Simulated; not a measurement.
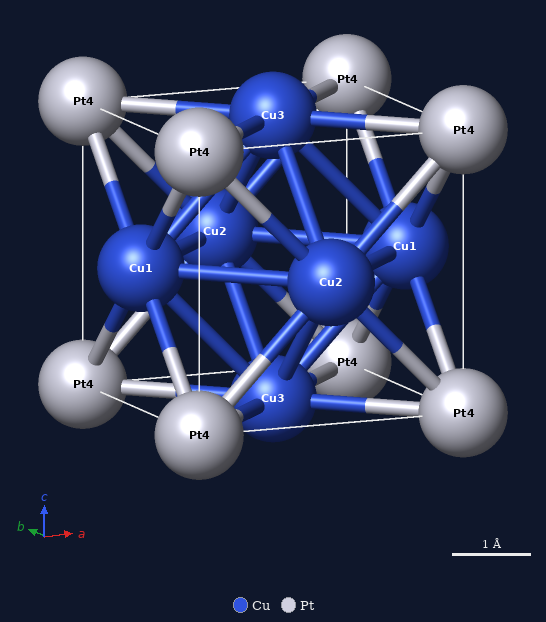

Figure 1. The structure as given in the input (ball-and-stick view of the cell of the calculation, seen slightly off an axis; atoms are numbered from 1 in the order of the input). Near neighbours in the crystal (not all of them lie inside the picture): Cu has 8 Cu at 2.62 Å and 4 Pt at 2.62 Å; Pt has 12 Cu at 2.62 Å.

# Cu3Pt: a changed input and its effect

System: Cu3Pt (Pm-3m, 4 atoms in the cell).
Method of the first run: DFT, PBE, plane waves, PAW, spin-orbit coupling.

The structure derives from an entry of the Crystallography Open Database. Text and figures count atoms from 1; the logs count them from 0 in places.

**Input file, the first run**
```yaml
crystal:
  lattice:
    - [3.7099997336, 0.0, 0.0]
    - [0.0, 3.7099997336, 0.0]
    - [0.0, 0.0, 3.7099997336]
  atoms:
    - { symbol: Cu, position: [0.0, 0.5, 0.5] }
    - { symbol: Cu, position: [0.5, 0.0, 0.5] }
    - { symbol: Cu, position: [0.5, 0.5, 0.0] }
    - { symbol: Pt, position: [0.0, 0.0, 0.0] }
basis:
  ecutwfc: 420
  ecutrho_ratio: 4
kpoints:
  mp_grid: { grid: [8, 8, 8] }
hamiltonian:
  xc: pbe
scf:
  occupations: { method: gaussian, width: 0.05 }
  algorithm: direct_min
output:
  forces: true
  stress: true
magnetization:
  noncollinear: true
  spin_orbit: true
```

Command:
```bash
dft run input.yaml --threads 8 --pin off --max-ram 15360MiB --backend cpu --events-out ev --progress --plain --runs-dir out
```

Hardware: 8 threads of Arm Neoverse V1, 24 GiB of memory available, shared host.

**Output, shortened to warnings, some set-up lines, iterations and results (the first run)**
```
Basis set: ecut = 420 eV, 1021 PW (Γ), exchange–correlation on 50×50×50 points (8 copies of the dense FFT grid, shifted against one another)
Symmetry: 48 space group operations + 48 with time reversal
k-points: 35 of 512
Initial density: superposition of atomic densities (chi_scale 0.1, normalization cell, long waves kept (reshape's long-wave potential 0.00 eV rms))
[...]
SCF iter   1: F=—  HF=-32437.337421 eV  |F-HF|=—  |Δ(HF+E_count)|=         —  Δρ=1.55e-1  dr2=1.26e1  dr2_m=0.00e0 (ungated)  ethr=1.69e-2  |M|=0.00e0 ∫|m|=0.00e0 μB  …
SCF iter   2: F=—  HF=-32436.158123 eV  |F-HF|=—  |Δ(HF+E_count)|=    1.18e0  Δρ=1.21e-1  dr2=4.16e0  dr2_m=0.00e0 (ungated)  ethr=1.68e-2  |M|=0.00e0 ∫|m|=0.00e0 μB  …
SCF iter   3: F=—  HF=-32434.788716 eV  |F-HF|=—  |Δ(HF+E_count)|=    1.37e0  Δρ=9.72e-3  dr2=9.29e-2  dr2_m=0.00e0 (ungated)  ethr=1.20e-4  |M|=0.00e0 ∫|m|=0.00e0 μB  …
SCF iter   4: F=—  HF=-32434.773014 eV  |F-HF|=—  |Δ(HF+E_count)|=   1.57e-2  Δρ=1.35e-3  dr2=1.51e-3  dr2_m=0.00e0 (ungated)  ethr=1.20e-4  |M|=0.00e0 ∫|m|=0.00e0 μB  …
SCF iter   5: F=—  HF=-32434.772816 eV  |F-HF|=—  |Δ(HF+E_count)|=   1.97e-4  Δρ=9.71e-5  dr2=3.10e-6  dr2_m=0.00e0 (ungated)  ethr=2.02e-6  |M|=0.00e0 ∫|m|=0.00e0 μB  …
SCF iter   6: F=—  HF=-32434.772819 eV  |F-HF|=—  |Δ(HF+E_count)|=   2.74e-6  Δρ=2.85e-5  dr2=2.04e-7  dr2_m=0.00e0 (ungated)  ethr=4.13e-9  |M|=0.00e0 ∫|m|=0.00e0 μB  …
SCF iter   7: F=-32434.772819 eV  HF=-32434.772819 eV  |F-HF|=6.04e-9  |Δ(HF+E_count)|=   7.25e-8  Δρ=3.12e-6  dr2=2.19e-9  dr2_m=0.00e0 (ungated)  ethr=2.72e-10  |M|=0.00e0 …
SCF 1 converged in 7 iterations: F = -32434.772819 eV  dr2 = 2.19e-9
  Residual-converged pass: ⟨swp⟩=3.0  Hψ=7587  notcnv=0  max |occ|·‖R‖ = 5.8e-6 eV (tolerance 6.7e-6 eV)  dr2=2.06e-9  dr2_m=0.00e0 (ungated)  dr2_onsite=3.51e-9  max |Δocc| = 2.0e-10
SCF converged after 7 iterations
Stability not checked: this state was not tested for a lower state beside it, because a direct minimisation reached the state, and no test of it is asked (direct_minimisation; see scf.lower_state_search)
Magnetization: |M| = 0.0000 μB,  M = (+0.0000, +0.0000, +0.0000) μB
Absolute magnetization: 0.0000 μB (∫|m|)
  site 0: m = (+0.0000, +0.0000, +0.0000) μB, |m| = 0.0000 μB  (R = 1.08 Å)
  site 1: m = (+0.0000, +0.0000, +0.0000) μB, |m| = 0.0000 μB  (R = 1.08 Å)
  site 2: m = (+0.0000, +0.0000, +0.0000) μB, |m| = 0.0000 μB  (R = 1.08 Å)
  site 3: m = (+0.0000, +0.0000, +0.0000) μB, |m| = 0.0000 μB  (R = 1.08 Å)
Free energy (F): -32434.772819 eV
Harris-Foulkes:  -32434.772819 eV  (|F-HF|=6.04e-9)
Internal energy: -32434.769399 eV  (E = F + TS)
E sigma→0 (E₀):  -32434.771109 eV
Entropy (-TS):   -0.003420 eV (-0.855 meV/atom)
Fermi energy:    18.171156 eV
--- Per-component energies (eV) ---
  E_band       = -1196.219686
  E_kinetic    = 1537.867554
  E_local      = -13826.364621  (includes V_loc(G=0)·N_el)
  E_nonlocal   = 1358.486455
  E_hartree    = 6012.911947
  E_xc         = -530.819483
  E_vxc        = -650.086221  (∫ρ·V_xc dr)
  E_paw        = -14471.282293  (= ΣΔE_a)
  E_vpaw       = -1641.940753  (= ΣTr[D̂ρ^β])
  E_aug_tail   = 0.000973  (compensation charges beyond the density's cutoff)
  E_ewald      = -12515.569931
  E_smearing   = -0.003420  (= −TS)
  E_closure    = 0.000000  (closes the sum)
  Σ components = -32434.772819   (vs F -32434.772819, Δ=0.00e0)
--- Forces (eV/Å), atoms counted from 1 ---
  atom   1  Cu     0.00000000    -0.00000000     0.00000000
  atom   2  Cu     0.00000000     0.00000000     0.00000000
  atom   3  Cu     0.00000000     0.00000000     0.00000000
  atom   4  Pt     0.00000000     0.00000000     0.00000000
  max |Σ_I F_I| component: 2.69e-26 eV/Å
--- Stress (GPa, compression-positive) ---
        2.106116      -0.000000       0.000000
        0.000000       2.106116       0.000000
        0.000000       0.000000       2.106116
  P = ⅓ Tr σ = 2.1061 GPa (21.061 kbar)
```

For the second run the input was changed thus:
```diff
+  hubbard: { sites: [{ species: Cu, l: d, u_eff: 3.0 }], double_counting: fll }
-  algorithm: direct_min
```

Predict how the results change.

The total energies belong to different models, so their difference says nothing on which is more stable or more accurate. The pressure goes from 2.11 to 3.36 GPa. On the same kind of shared host the second run took about 0.32 times as long.

**Output, shortened to warnings, some set-up lines, iterations and results (the second run)**
```
Basis set: ecut = 420 eV, 1021 PW (Γ), exchange–correlation on 50×50×50 points (8 copies of the dense FFT grid, shifted against one another)
Symmetry: 48 space group operations + 48 with time reversal
k-points: 35 of 512
Initial density: superposition of atomic densities (chi_scale 0.1, normalization cell, long waves kept (reshape's long-wave potential 0.00 eV rms))
[...]
SCF iter   1: F=—  HF=-32436.291534 eV  |F-HF|=—  |Δ(HF+E_count)|=         —  Δρ=1.37e-1  dr2=1.26e1  dr2_m=0.00e0 (ungated)  ethr=3.10e-3  |M|=0.00e0 ∫|m|=0.00e0 μB  …
SCF iter   2: F=—  HF=-32434.501735 eV  |F-HF|=—  |Δ(HF+E_count)|=    1.79e0  Δρ=7.30e-2  dr2=3.37e0  dr2_m=0.00e0 (ungated)  ethr=3.10e-3  |M|=0.00e0 ∫|m|=0.00e0 μB  …
SCF iter   3: F=—  HF=-32433.899103 eV  |F-HF|=—  |Δ(HF+E_count)|=   6.03e-1  Δρ=2.11e-2  dr2=1.79e-1  dr2_m=0.00e0 (ungated)  ethr=3.10e-3  |M|=0.00e0 ∫|m|=0.00e0 μB  …
SCF iter   4: F=—  HF=-32433.944240 eV  |F-HF|=—  |Δ(HF+E_count)|=   4.51e-2  Δρ=3.23e-2  dr2=3.26e-1  dr2_m=0.00e0 (ungated)  ethr=2.38e-4  |M|=0.00e0 ∫|m|=0.00e0 μB  …
SCF iter   5: F=—  HF=-32433.875659 eV  |F-HF|=—  |Δ(HF+E_count)|=   6.86e-2  Δρ=3.13e-3  dr2=2.44e-3  dr2_m=0.00e0 (ungated)  ethr=2.38e-4  |M|=0.00e0 ∫|m|=0.00e0 μB  …
SCF iter   6: F=—  HF=-32433.878563 eV  |F-HF|=—  |Δ(HF+E_count)|=   2.90e-3  Δρ=2.15e-3  dr2=1.09e-3  dr2_m=0.00e0 (ungated)  ethr=3.25e-6  |M|=0.00e0 ∫|m|=0.00e0 μB  …
SCF iter   7: F=—  HF=-32433.878390 eV  |F-HF|=—  |Δ(HF+E_count)|=   1.72e-4  Δρ=4.29e-4  dr2=6.11e-5  dr2_m=0.00e0 (ungated)  ethr=1.46e-6  |M|=0.00e0 ∫|m|=0.00e0 μB  …
SCF iter   8: F=—  HF=-32433.878397 eV  |F-HF|=—  |Δ(HF+E_count)|=   6.57e-6  Δρ=1.11e-4  dr2=6.79e-6  dr2_m=0.00e0 (ungated)  ethr=8.14e-8  |M|=0.00e0 ∫|m|=0.00e0 μB  …
SCF iter   9: F=—  HF=-32433.878396 eV  |F-HF|=—  |Δ(HF+E_count)|=   1.03e-6  Δρ=2.37e-5  dr2=3.18e-7  dr2_m=0.00e0 (ungated)  ethr=9.05e-9  |M|=0.00e0 ∫|m|=0.00e0 μB  …
SCF iter  10: F=-32433.878396 eV  HF=-32433.878396 eV  |F-HF|=1.22e-8  |Δ(HF+E_count)|=   4.56e-8  Δρ=7.08e-6  dr2=2.42e-8  dr2_m=0.00e0 (ungated)  ethr=1.33e-10  |M|=0.00e0 …
SCF 1 converged in 10 iterations: F = -32433.878396 eV  dr2 = 2.42e-8
SCF converged after 10 iterations
Magnetization: |M| = 0.0000 μB,  M = (+0.0000, +0.0000, +0.0000) μB
Absolute magnetization: 0.0000 μB (∫|m|)
  site 0: m = (+0.0000, +0.0000, +0.0000) μB, |m| = 0.0000 μB  (R = 1.08 Å)
  site 1: m = (+0.0000, +0.0000, +0.0000) μB, |m| = 0.0000 μB  (R = 1.08 Å)
  site 2: m = (+0.0000, +0.0000, +0.0000) μB, |m| = 0.0000 μB  (R = 1.08 Å)
  site 3: m = (+0.0000, +0.0000, +0.0000) μB, |m| = 0.0000 μB  (R = 1.08 Å)
Free energy (F): -32433.878396 eV
Harris-Foulkes:  -32433.878396 eV  (|F-HF|=1.22e-8)
Internal energy: -32433.875874 eV  (E = F + TS)
E sigma→0 (E₀):  -32433.877135 eV
Entropy (-TS):   -0.002522 eV (-0.630 meV/atom)
Fermi energy:    17.907716 eV
--- Per-component energies (eV) ---
  E_band       = -1219.886479
  E_kinetic    = 1540.836182
  E_local      = -13859.635681  (includes V_loc(G=0)·N_el)
  E_nonlocal   = 1371.247237
  E_hartree    = 6040.846464
  E_xc         = -530.049153
  E_vxc        = -649.056542  (∫ρ·V_xc dr)
  E_hubbard    = 0.770710  (on-site DFT+U / exact-exchange correction)
  E_vhub       = -42.669530  (the Hubbard potential's part of the band-sum identity)
  E_paw        = -14482.322678  (= ΣΔE_a)
  E_vpaw       = -1662.285508  (= ΣTr[D̂ρ^β])
  E_aug_tail   = 0.000975  (compensation charges beyond the density's cutoff)
  E_ewald      = -12515.569931
  E_smearing   = -0.002522  (= −TS)
  E_closure    = -0.000000  (closes the sum)
  Σ components = -32433.878396   (vs F -32433.878396, Δ=0.00e0)
--- Hubbard shell moments (per corrected site; Tr N, ν in electrons; μ in μ_B) ---
  shell 0: Tr N=9.8247  μ_S=(+0.0000, -0.0000, +0.0000)  μ_L=(-0.0000, +0.0000, -0.0000)  μ=(-0.0000, +0.0000, -0.0000)  ν=0.0030 along (+1.000, +0.000, +0.000)
  shell 1: Tr N=9.8247  μ_S=(+0.0000, -0.0000, +0.0000)  μ_L=(-0.0000, +0.0000, +0.0000)  μ=(-0.0000, +0.0000, +0.0000)  ν=0.0030 along (-0.000, +1.000, +0.000)
  shell 2: Tr N=9.8247  μ_S=(-0.0000, -0.0000, +0.0000)  μ_L=(+0.0000, -0.0000, -0.0000)  μ=(+0.0000, -0.0000, -0.0000)  ν=0.0030 along (-0.000, +0.000, +1.000)
--- Forces (eV/Å), atoms counted from 1 ---
  atom   1  Cu     0.00000000     0.00000000     0.00000000
  atom   2  Cu     0.00000000     0.00000000     0.00000000
  atom   3  Cu     0.00000000    -0.00000000    -0.00000000
  atom   4  Pt     0.00000000     0.00000000     0.00000000
  max |Σ_I F_I| component: 1.81e-24 eV/Å
--- Stress (GPa, compression-positive) ---
        3.359730      -0.000000       0.000000
       -0.000000       3.359730       0.000000
        0.000000       0.000000       3.359730
  P = ⅓ Tr σ = 3.3597 GPa (33.597 kbar)
Occupation matrices written to [file]
```

**The two runs side by side**

| quantity | the first run | the second run |
| --- | --- | --- |
| outcome | converged | converged |
| free energy per atom (eV) | −8108.6932 | −8108.4696 |
| energy per atom, smearing taken to zero (eV) | −8108.6928 | −8108.4693 |
| net moment of the cell (μB) | 0.00 | 0.00 |
| absolute moment of the cell (μB) | 0.00 | 0.00 |
| pressure (GPa) | 2.11 | 3.36 |
| largest force (eV/Å) | 0.000 | 0.000 |
| irreducible k-points | 35 | 35 |
| plane waves at Γ | 1021 | 1021 |
| SCF iterations | – | 10 |
| wall time (shared host) | 44 s | 14 s |
